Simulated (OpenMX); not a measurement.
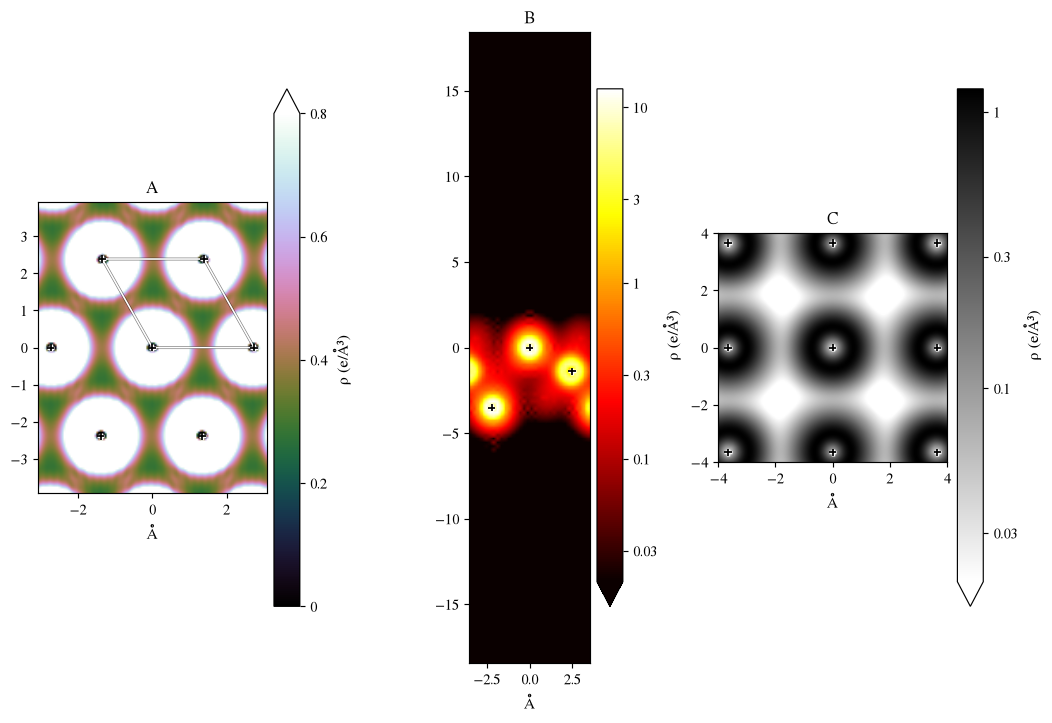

The valence electron density of 3 systems, each on a plane through atoms (crosses mark nuclei in the plane).

All numbers below come from Kohn-Sham DFT of a periodic cell, LDA, OpenMX 2013 LDA set in OpenMX 3.8.5.

System 1: CsBr, the (001) plane of the conventional cell. Space group Fm-3m; a cell that goes back to a database of computed crystals (as listed there, or changed since), not necessarily the ambient phase.

```xyz
8
Lattice="7.3221 0.0000 0.0000 0.0000 7.3221 0.0000 0.0000 0.0000 7.3221" Properties=species:S:1:pos:R:3 pbc="T T T"
Cs    0.0000    0.0000    0.0000
Cs    3.6610    3.6610    0.0000
Cs    3.6610    0.0000    3.6610
Cs    0.0000    3.6610    3.6610
Br    3.6610    0.0000    0.0000
Br    0.0000    3.6610    0.0000
Br    0.0000    0.0000    3.6610
Br    3.6610    3.6610    3.6610
```

System 2: Te₂Mo, the (010) plane of the conventional cell. Space group P2₁/m; a cell that goes back to a database of computed crystals (as listed there, or changed since), not necessarily the ambient phase.

```
CELL_PARAMETERS angstrom
6.36161 0.00000 0.00000
0.00000 3.48040 0.00000
-0.08574 0.00000 36.17589
ATOMIC_POSITIONS crystal
Te 0.42925 0.75000 0.54070
Te 0.57075 0.25000 0.45930
Te 0.92085 0.25000 0.55653
Te 0.07915 0.75000 0.44347
Mo 0.18135 0.25000 0.49747
Mo 0.81865 0.75000 0.50253
```

System 3: Pt, the (001) plane of the conventional cell. Space group P-1; changed on purpose from its base cell (cell strained at random at fixed volume); computed pressure about −4 GPa in this cell.

Q: Match each panel to its system.

A: Panel A is system 3, Pt: the plane holds Pt. Pt–Pt (2.74 Å): the density is about 0.44 e/Å³ at the midpoint. Panel B is system 2, Te₂Mo: the plane holds Te and Mo. Te–Mo (2.84 Å): the density is about 0.37 e/Å³ at the midpoint. Panel C is system 1, CsBr: the plane holds Cs and Br. Cs–Br (3.66 Å): ρ is about 0.07 e/Å³ halfway.

Timing: 3 timed runs behind this needed 3.2 to 4 min of wall time each, on one thread of Arm Neoverse V1 or Arm Neoverse V2. Among them: LDA single point (2 atoms), 3.2 min; LDA band structure (6 atoms), 4 min. Launch command of the longest: `openmx Te2Mo.dat -nt 1 > Te2Mo.std`. This isn't a like-for-like benchmark. The hosts were shared with other jobs.
